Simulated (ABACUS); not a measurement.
## Run report: Al, geometry relaxation (part 2 of 3)

Continued. System: Al (Fm-3m, 1 atom in the cell). Method: Kohn-Sham DFT of a periodic cell, OLYP, PseudoDojo NC SR 0.5 PBE standard, no spin polarisation (ABACUS 3.10.1); cutoff 557.83 eV, 9×9×9 k-mesh, fermi-dirac of 0.05 eV. The structure derives from an entry of the Crystallography Open Database.

Geometry of the input (Å; fractional positions):
```
0.0000  2.0248  2.0248
2.0248  0.0000  2.0248
2.0248  2.0248  0.0000
Al 0.0000  0.0000  0.0000
```

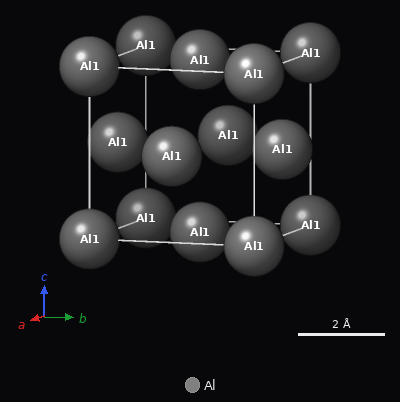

Fig. 1: The structure as given in the input (spheres-only view of the cell 4 times as large as that of the calculation, set on its symmetry axes, seen slightly off an axis; atoms are numbered from 1 in the order of the input).

Log, continued:
```
 Density error is 0.00581576111615
                          Error Threshold = 0.000194113767123
----------------------------------------------------------
     Energy           Rydberg                 eV
----------------------------------------------------------
 E_KohnSham     -4.5903049445        -62.4543028025
 E_Harris       -4.5698150237        -62.1755231279
 E_Fermi        0.5833585067         7.9369996676
----------------------------------------------------------

 PW ALGORITHM --------------- ION=   1  ELEC=   2--------------------------------

 Density error is 0.000685692426226
                          Error Threshold = 0.000193858703872
----------------------------------------------------------
     Energy           Rydberg                 eV
----------------------------------------------------------
 E_KohnSham     -4.5901296698        -62.4519180677
 E_Harris       -4.5821922049        -62.3439233180
 E_Fermi        0.5815479663         7.9123660026
----------------------------------------------------------

 PW ALGORITHM --------------- ION=   1  ELEC=   3--------------------------------

 Density error is 5.03021395396e-07
                          Error Threshold = 2.28564142075e-05
----------------------------------------------------------
     Energy           Rydberg                 eV
----------------------------------------------------------
 E_KohnSham     -4.5901500531        -62.4521953976
 E_Harris       -4.5901454008        -62.4521320991
 E_Fermi        0.5809702298         7.9045054940
----------------------------------------------------------

 PW ALGORITHM --------------- ION=   1  ELEC=   4--------------------------------

 Density error is 3.45221764969e-08
                          Error Threshold = 1.67673798465e-08
----------------------------------------------------------
     Energy           Rydberg                 eV
----------------------------------------------------------
 E_KohnSham     -4.5901517811        -62.4522189084
 E_Harris       -4.5900914863        -62.4513985544
 E_Fermi        0.5809714988         7.9045227600
----------------------------------------------------------

 PW ALGORITHM --------------- ION=   1  ELEC=   5--------------------------------

 Density error is 4.14622844062e-10
                          Error Threshold = 1.15073921656e-09
----------------------------------------------------------
     Energy           Rydberg                 eV
----------------------------------------------------------
 E_KohnSham     -4.5901517819        -62.4522189182
 E_KS(sigma->0) -4.5899625721        -62.4496445867
 E_Harris       -4.5901467548        -62.4521505213
 E_band         0.7792462421         10.6021890370
 E_one_elec     2.9153499698         39.6653712529
 E_Hartree      0.0073644404         0.1001983516
 E_xc           -2.1204028402        -28.8495606816
 E_Ewald        -5.3920849322        -73.3630791782
 E_entropy(-TS) -0.0003784196        -0.0051486630
 E_descf        0.0000000000         0.0000000000
 E_exx          0.0000000000         0.0000000000
 E_Fermi        0.5809684871         7.9044817827
----------------------------------------------------------

 charge density convergence is achieved
 final etot is -62.452218918 eV
 EFERMI = 7.9044817827 eV

 STATE ENERGY(eV) AND OCCUPATIONS    NSPIN == 1
[... levels at 9 further k points ...]

------------------------------------------------------------------------------------------
 TOTAL-FORCE (eV/Angstrom)
------------------------------------------------------------------------------------------
                       Al1         0.0000000000         0.0000000000         0.0000000000
------------------------------------------------------------------------------------------

----------------------------------------------------------------
 TOTAL-STRESS (KBAR)
----------------------------------------------------------------
       -35.1068710072         0.0000000000         0.0000000000
         0.0000000000       -35.1068710072        -0.0000000000
         0.0000000000        -0.0000000000       -35.1068710072
----------------------------------------------------------------
 TOTAL-PRESSURE: -35.106871 KBAR

 Largest gradient in force is 0.000000 eV/A.
 Threshold is 0.020000 eV/A.

 Largest gradient in stress is 35.106871 kbar.
 Threshold is 0.200000 kbar.

 Relaxation is not converged yet!
DIRECT COORDINATES
    atom                   x                   y                   z     mag                  vx                  vy                  vz
taud_Al1            0.0000000000        0.0000000000        0.0000000000  0.0000        0.0000000000        0.0000000000        0.0000000000

                          Volume (Bohr^3) = 106.037299
                             Volume (A^3) = 15.713088

 Lattice vectors: (Cartesian coordinate: in unit of a_0)
            -0.000000           +1.987974           +1.987974
            +1.987974           +0.000000           +1.987974
            +1.987974           +1.987974           +0.000000
 Reciprocal vectors: (Cartesian coordinate: in unit of 2 pi/a_0)
            -0.251512           +0.251512           +0.251512
            +0.251512           -0.251512           +0.251512
            +0.251512           +0.251512           -0.251512

 -------------------------------------------
 STEP OF RELAXATION : 2
 -------------------------------------------

[... set-up of the moved cell ...]

 PW ALGORITHM --------------- ION=   2  ELEC=   1--------------------------------
 Notice: Threshold on eigenvalues was too large.
 hsover_error=0.030000 > DRHO=0.000004
 Origin diag ethr = 0.010000
 New diag ethr = 0.000000

 Density error is 0.000001155008
                          Error Threshold = 0.000000122444
----------------------------------------------------------
     Energy           Rydberg                 eV
----------------------------------------------------------
 E_KohnSham     -4.5907106473        -62.4598226719
 E_Harris       -4.5908737544        -62.4620418583
 E_Fermi        0.6229499972         8.4756695315
----------------------------------------------------------

 PW ALGORITHM --------------- ION=   2  ELEC=   2--------------------------------

 Density error is 0.000000132483
                          Error Threshold = 0.000000038500
----------------------------------------------------------
     Energy           Rydberg                 eV
----------------------------------------------------------
 E_KohnSham     -4.5907107126        -62.4598235614
 E_Harris       -4.5907742428        -62.4606879333
 E_Fermi        0.6229755475         8.4760171611
----------------------------------------------------------

 PW ALGORITHM --------------- ION=   2  ELEC=   3--------------------------------

 Density error is 0.000000000092
                          Error Threshold = 0.000000004416
----------------------------------------------------------
     Energy           Rydberg                 eV
----------------------------------------------------------
 E_KohnSham     -4.5907107170        -62.4598236206
 E_KS(sigma->0) -4.5904785883        -62.4566653478
 E_Harris       -4.5907141594        -62.4598704566
 E_band         0.8711834949         11.8530595344
 E_one_elec     3.0447786816         41.4263392187
 E_Hartree      0.0080385312         0.1093698278
 E_xc           -2.1510799768        -29.2669445376
 E_Ewald        -5.4919836957        -74.7222715840
 E_entropy(-TS) -0.0004642574        -0.0063165456
 E_descf        0.0000000000         0.0000000000
 E_exx          0.0000000000         0.0000000000
 E_Fermi        0.6229892999         8.4762042718
----------------------------------------------------------

 charge density convergence is achieved
 final etot is -62.45982362063 eV
 EFERMI = 8.47620427176 eV

 STATE ENERGY(eV) AND OCCUPATIONS    NSPIN == 1
[... levels at 9 further k points ...]

------------------------------------------------------------------------------------------
 TOTAL-FORCE (eV/Angstrom)
------------------------------------------------------------------------------------------
                       Al1         0.0000000000         0.0000000000         0.0000000000
------------------------------------------------------------------------------------------

----------------------------------------------------------------
 TOTAL-STRESS (KBAR)
----------------------------------------------------------------
         9.6060281776        -0.0000000000        -0.0000000000
        -0.0000000000         9.6060281776         0.0000000000
        -0.0000000000         0.0000000000         9.6060281776
----------------------------------------------------------------
 TOTAL-PRESSURE: 9.606028 KBAR

 Largest gradient in force is 0.000000 eV/A.
 Threshold is 0.020000 eV/A.

 Largest gradient in stress is 9.606028 kbar.
 Threshold is 0.200000 kbar.

 Relaxation is not converged yet!
DIRECT COORDINATES
    atom                   x                   y                   z     mag                  vx                  vy                  vz
taud_Al1            0.0000000000        0.0000000000        0.0000000000  0.0000        0.0000000000        0.0000000000        0.0000000000

                          Volume (Bohr^3) = 107.198225
                             Volume (A^3) = 15.885119

 Lattice vectors: (Cartesian coordinate: in unit of a_0)
            -0.000000           +1.995203           +1.995203
            +1.995203           +0.000000           +1.995203
            +1.995203           +1.995203           +0.000000
 Reciprocal vectors: (Cartesian coordinate: in unit of 2 pi/a_0)
            -0.250601           +0.250601           +0.250601
            +0.250601           -0.250601           +0.250601
            +0.250601           +0.250601           -0.250601

 -------------------------------------------
 STEP OF RELAXATION : 3
 -------------------------------------------

[... set-up of the moved cell ...]

 PW ALGORITHM --------------- ION=   3  ELEC=   1--------------------------------
 Notice: Threshold on eigenvalues was too large.
 hsover_error=0.030000 > DRHO=0.000002
 Origin diag ethr = 0.010000
 New diag ethr = 0.000000

 Density error is 0.000001587882
                          Error Threshold = 0.000000065489
----------------------------------------------------------
     Energy           Rydberg                 eV
----------------------------------------------------------
 E_KohnSham     -4.5907484322        -62.4603367630
 E_Harris       -4.5905655985        -62.4578491830
 E_Fermi        0.6144926211         8.3606010263
----------------------------------------------------------

 PW ALGORITHM --------------- ION=   3  ELEC=   2--------------------------------

 Density error is 0.000000181107
                          Error Threshold = 0.000000052929
----------------------------------------------------------
     Energy           Rydberg                 eV
----------------------------------------------------------
 E_KohnSham     -4.5907485256        -62.4603380329
 E_Harris       -4.5906784410        -62.4593844835
 E_Fermi        0.6144610139         8.3601709878
----------------------------------------------------------

 PW ALGORITHM --------------- ION=   3  ELEC=   3--------------------------------

 Density error is 0.000000000135
                          Error Threshold = 0.000000006037
----------------------------------------------------------
     Energy           Rydberg                 eV
----------------------------------------------------------
 E_KohnSham     -4.5907485316        -62.4603381155
 E_KS(sigma->0) -4.5905271829        -62.4573265118
 E_Harris       -4.5907438483        -62.4602743950
 E_band         0.8526848679         11.6013728020
 E_one_elec     3.0188408946         41.0734375218
 E_Hartree      0.0078763657         0.1071634531
 E_xc           -2.1449369358        -29.1833641775
 E_Ewald        -5.4720861587        -74.4515517055
 E_entropy(-TS) -0.0004426974        -0.0060232072
 E_descf        0.0000000000         0.0000000000
 E_exx          0.0000000000         0.0000000000
 E_Fermi        0.6144447064         8.3599491132
----------------------------------------------------------

 charge density convergence is achieved
 final etot is -62.46033811545 eV
 EFERMI = 8.35994911315 eV

 STATE ENERGY(eV) AND OCCUPATIONS    NSPIN == 1
 1/9 kpoint (Cartesian) = 0.00000 0.00000 0.00000 (531 pws)
       1      -3.014544       0.002743
       2      21.221000       0.000000
       3      21.221000       0.000000
       4      21.221000       0.000000
       5      22.978630       0.000000
       6      22.978630       0.000000

 2/9 kpoint (Cartesian) = 0.02784 0.02784 0.02784 (516 pws)
       1      -2.670754       0.021948
       2      17.461590       0.000000
       3      20.448452       0.000000
       4      20.448453       0.000000
       5      23.529573       0.000000
       6      24.266521       0.000000

 3/9 kpoint (Cartesian) = 0.05569 0.05569 0.05569 (504 pws)
       1      -1.644457       0.021948
       2      12.971320       0.000000
       3      19.683349       0.000000
       4      19.683349       0.000000
       5      23.164000       0.000000
       6      24.021743       0.000000

 4/9 kpoint (Cartesian) = 0.08353 0.08353 0.08353 (492 pws)
       1       0.049490       0.021948
       2       8.897812       0.000000
       3      19.430838       0.000000
       4      19.430838       0.000000
       5      22.076766       0.000000
       6      22.076766       0.000000

 5/9 kpoint (Cartesian) = 0.11138 0.11138 0.11138 (489 pws)
       1       2.384660       0.021948
       2       5.361973       0.021948
       3      19.734111       0.000000
       4      19.734111       0.000000
       5      20.633737       0.000000
       6      20.633737       0.000000

 6/9 kpoint (Cartesian) = 0.00000 0.00000 0.05569 (516 pws)
       1      -2.556340       0.016461
       2      18.875632       0.000000
       3      18.875632       0.000000
       4      19.040075       0.000000
       5      22.010131       0.000000
       6      24.062447       0.000000

[... levels at 3 further k points ...]

------------------------------------------------------------------------------------------
 TOTAL-FORCE (eV/Angstrom)
------------------------------------------------------------------------------------------
                       Al1         0.0000000000         0.0000000000         0.0000000000
------------------------------------------------------------------------------------------

----------------------------------------------------------------
 TOTAL-STRESS (KBAR)
----------------------------------------------------------------
         0.0503493600         0.0000000000         0.0000000000
         0.0000000000         0.0503493600        -0.0000000000
         0.0000000000        -0.0000000000         0.0503493600
----------------------------------------------------------------
 TOTAL-PRESSURE: 0.050349 KBAR

 Largest gradient in force is 0.000000 eV/A.
 Threshold is 0.020000 eV/A.

 Largest gradient in stress is 0.050349 kbar.
 Threshold is 0.200000 kbar.

 Relaxation is converged!

 --------------------------------------------
 !FINAL_ETOT_IS -62.4603381154548245 eV
 --------------------------------------------
```

Standard output:
```
ABACUS v3.10.1
,Local thread limit: 48

               Atomic-orbital Based Ab-initio Computation at UStc

 dft_functional readin is: GGA_X_OPTX+GGA_C_LYP
 dft_functional in pseudopot file is: PBE
 Please make sure this is what you need

 OPTX untested please test, UNIFORM GRID DIM        : 24 * 24 * 24
 UNIFORM GRID DIM(BIG)   : 24 * 24 * 24
func,idGGA_X_OPTX 110
func,idGGA_C_LYP 131

 OPTX untested please test,
 ---------------------------------------------------------
 Cell relaxation calculations
 ---------------------------------------------------------
 SPIN    KPOINTS         PROCESSORS  THREADS
 1       35              4           4
 ---------------------------------------------------------
 Use plane wave basis
 ---------------------------------------------------------
 ELEMENT NATOM       XC
 Al      1
 ---------------------------------------------------------
 Initial plane wave basis and FFT box
 ---------------------------------------------------------
 -------------------------------------------
 STEP OF RELAXATION : 1
 -------------------------------------------
 START CHARGE      : atomic
 ITER       ETOT/eV          EDIFF/eV         DRHO     TIME/s
 DA1     -6.24543028e+01   0.00000000e+00   5.8158e-03   0.12
 DA2     -6.24519181e+01   2.38473481e-03   6.8569e-04   0.03
 DA3     -6.24521954e+01  -2.77329899e-04   5.0302e-07   0.04
 DA4     -6.24522189e+01  -2.35108671e-05   3.4522e-08   0.08
 DA5     -6.24522189e+01  -9.76537303e-09   4.1462e-10   0.04
----------------------------------------------------------------
 TOTAL-STRESS (KBAR)
----------------------------------------------------------------
       -35.1068710072         0.0000000000         0.0000000000
         0.0000000000       -35.1068710072        -0.0000000000
         0.0000000000        -0.0000000000       -35.1068710072
----------------------------------------------------------------
 TOTAL-PRESSURE: -35.106871 KBAR

 ETOT DIFF (eV)       : 0.000000
 LARGEST GRAD (eV/A)  : 0.000000
 -------------------------------------------
 STEP OF RELAXATION : 2
 -------------------------------------------
 ITER       ETOT/eV          EDIFF/eV         DRHO     TIME/s
 DA1     -6.24598227e+01   0.00000000e+00   1.1550e-06   0.10
 DA2     -6.24598236e+01  -8.89559013e-07   1.3248e-07   0.03
 DA3     -6.24598236e+01  -5.91805738e-08   9.1575e-11   0.04
----------------------------------------------------------------
 TOTAL-STRESS (KBAR)
----------------------------------------------------------------
         9.6060281776        -0.0000000000        -0.0000000000
        -0.0000000000         9.6060281776         0.0000000000
        -0.0000000000         0.0000000000         9.6060281776
----------------------------------------------------------------
 TOTAL-PRESSURE: 9.606028 KBAR

 ETOT DIFF (eV)       : -0.007605
 LARGEST GRAD (eV/A)  : 0.000000
 -------------------------------------------
 STEP OF RELAXATION : 3
```

Hardware used: 4 MPI ranks of AMD EPYC 7R13 (Zen 3). The host was shared with other jobs.
